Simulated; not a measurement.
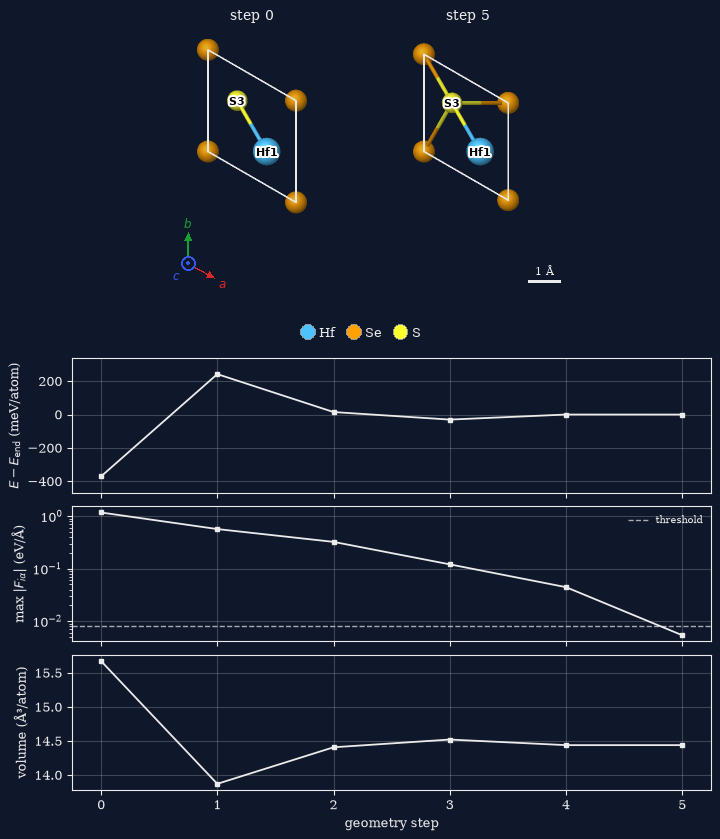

First and last geometry of a relaxation of a crystal of HfSeS (set up in P3m1), with the history of the run. The picture is a ball-and-stick view of the cell of the calculation, seen along the c axis.

Case: relaxed at 60 GPa.

Theory: DFT PBE, scalar-relativistic, plane waves, PAW. Settings: plane-wave cutoff 420 eV; k-point mesh 15 × 15 × 8; occupations gaussian; smearing width 0.1 eV; target pressure 60 GPa; no spin polarisation; cell and atoms relaxed; force threshold 0.008 eV/Å; at most 50 steps.

Q: What do the curves and the structures tell?

A: The run was cut off at its time limit before it had confirmed the relaxation, so the last structure need not be the relaxed one. Over 5 geometry steps the energy rises by 370 meV per atom. With the target pressure of 60 GPa, the enthalpy E + pV changes by −91.4 meV per atom. The largest force component goes from 1.2 to 0.0054 eV/Å. The pressure goes from 48.65 to 59.97 GPa. The S atom moves most relative to the cell: 0.092 Å along −c. By element the largest moves are S 0.092 Å, Se 0.089 Å, Hf 0.003 Å. The volume changes by −7.9 %, with a = b 3.244 → 3.102 Å (−4.4 %), c 5.160 → 5.198 Å (+0.7 %). Near-neighbour distances that change, for instance: S–Se 2.789 → 2.611 Å, Hf–Hf 3.244 → 3.102 Å, Hf–Se 2.488 → 2.494 Å, Hf–S 2.372 → 2.377 Å. Bond angles that change, for instance: Hf–S–Hf 86.2° → 81.5°, Hf–Se–Hf 81.4° → 76.9°. The space group stays P3m1 (No. 156). The run took about 120 core-seconds on a shared host.

```tsv
step	E − E(0), meV/atom	largest force component, eV/Å	pressure, GPa	volume, Å³/atom
0	0.00	1.1783	48.65	15.672
1	612.81	0.5693	70.88	13.871
2	385.52	0.3244	60.70	14.408
3	340.28	0.1210	58.73	14.521
4	370.59	0.0445	60.01	14.439
5	370.49	0.0054	59.97	14.439
```
